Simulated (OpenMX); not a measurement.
## A series of single points on WC

System: WC (2 atoms in the cell).
Method: Kohn-Sham DFT of a periodic cell, PBE, OpenMX 2013 PBE set, no spin polarisation (OpenMX 3.8.5).

The 7 runs differ only in the geometry, by an even scaling of the cell at fixed fractional positions. The structure derives from an entry of the Crystallography Open Database.

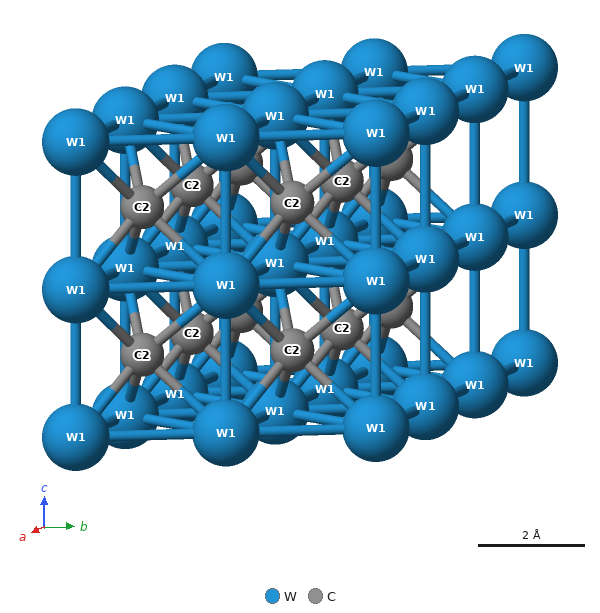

Figure 1. The structure of run 4 (ball-and-stick view of the cell of the calculation, repeated 3 × 2 × 2, seen slightly off an axis; atoms are numbered from 1 in the order of the input). An atom can appear more than once, as a periodic image.

## Input of run 4
```
System.CurrrentDirectory             ./
System.Name                          WC
DATA.PATH                            ./DFT_DATA13
level.of.stdout                      1
level.of.fileout                     0
Species.Number                       2
<Definition.of.Atomic.Species
  W   W7.0-s3p2d2f1          W_PBE13
  C   C6.0-s2p2d1            C_PBE13
Definition.of.Atomic.Species>

Atoms.Number                         2
Atoms.SpeciesAndCoordinates.Unit     FRAC
<Atoms.SpeciesAndCoordinates
    1  W     0.0000000000    0.0000000000    0.0000000000   6.000  6.000
    2  C     0.6666666667    0.3333333333    0.5000000000   2.000  2.000
Atoms.SpeciesAndCoordinates>

Atoms.UnitVectors.Unit               Ang
<Atoms.UnitVectors
     2.9065000000    0.0000000000    0.0000000000
    -1.4532500000    2.5171028361    0.0000000000
     0.0000000000    0.0000000000    2.8366000000
Atoms.UnitVectors>

scf.XcType                           GGA-PBE
scf.SpinPolarization                 off
scf.ElectronicTemperature            580.226
scf.energycutoff                     400.0
scf.maxIter                          100
scf.EigenvalueSolver                 band
scf.Kgrid                            11 11 9
scf.Mixing.Type                      rmm-diisk
scf.Init.Mixing.Weight               0.05
scf.Min.Mixing.Weight                0.001
scf.Max.Mixing.Weight                0.3
scf.Mixing.History                   25
scf.Mixing.StartPulay                8
scf.criterion                        1.0e-8
scf.stress.tensor                    on
MD.Type                              nomd
```

Command:
```bash
openmx WC.dat -nt 1 > WC.std
```

Run 6 has the same physical settings and fractional positions; its lattice vectors (Å) are:
```
   2.944748    0.000000    0.000000
  -1.472374    2.550226    0.000000
   0.000000    0.000000    2.873928
```

## Results, with one run withheld

```tsv
run	volume per atom (Å³)	free energy per atom, from the lowest run given (meV)
1	9.754	77.93
2	9.961	40.20
3	10.169	15.50
4	10.376	2.48
5	10.584	0.00
6	10.791	?
7	10.999	22.49
```

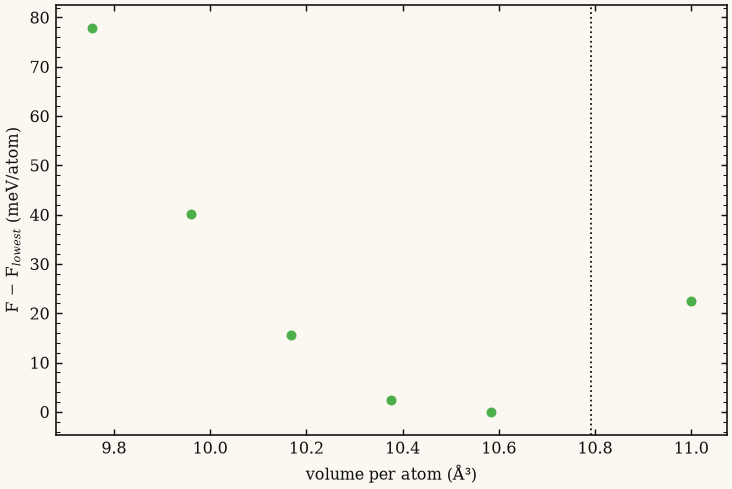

Figure 2. Free energy per atom of the runs given; the dotted line marks run 6.

Estimate the energy of run 6 from the others.

A cubic polynomial in V^(−2/3) (the Birch–Murnaghan form), fitted to the 6 runs given, misses them by at most 0.04 meV per atom. With x = V^(−2/3) − 0.21132 Å⁻², it reads F = 6.3046 + 4155.8 x + 6.5558e+05 x² + 6.6325e+05 x³ (meV per atom). At run 6 it gives 6.97 meV per atom, and the run itself gives 6.97. The fit has its minimum at 10.531 Å³ per atom, where V d²F/dV² gives 380 GPa. Cell shape and fractional positions are held, so this is the stiffness under even scaling; the relaxed bulk modulus wasn't computed.

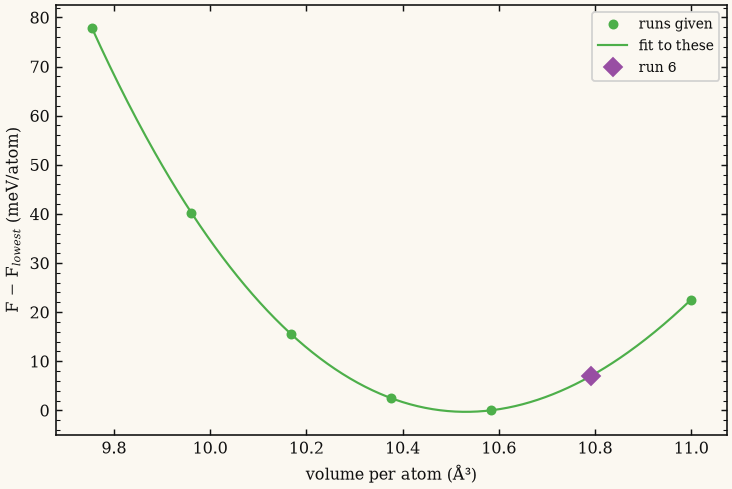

Figure 3. The fit and the withheld run.

## Some lines of the output (run 6)
```
[...]
  Cell_Volume =    145.646224604960 (Bohr^3)
        Total energy (Hartree) at MD = 1
   kloop=0
   kloop=1
   kloop=544
```

Notes: Spin–orbit coupling is left out, which matters for W. With a small basis of atomic orbitals these values can differ much from converged plane-wave results.

Run times: 7 timed runs behind this (PBE single point; inputs of 2 atoms) needed 3.3 to 4.6 min of wall time each (median 3.7 min), on one thread of Intel Xeon Platinum 8488C (Sapphire Rapids). The hosts were shared with other jobs.
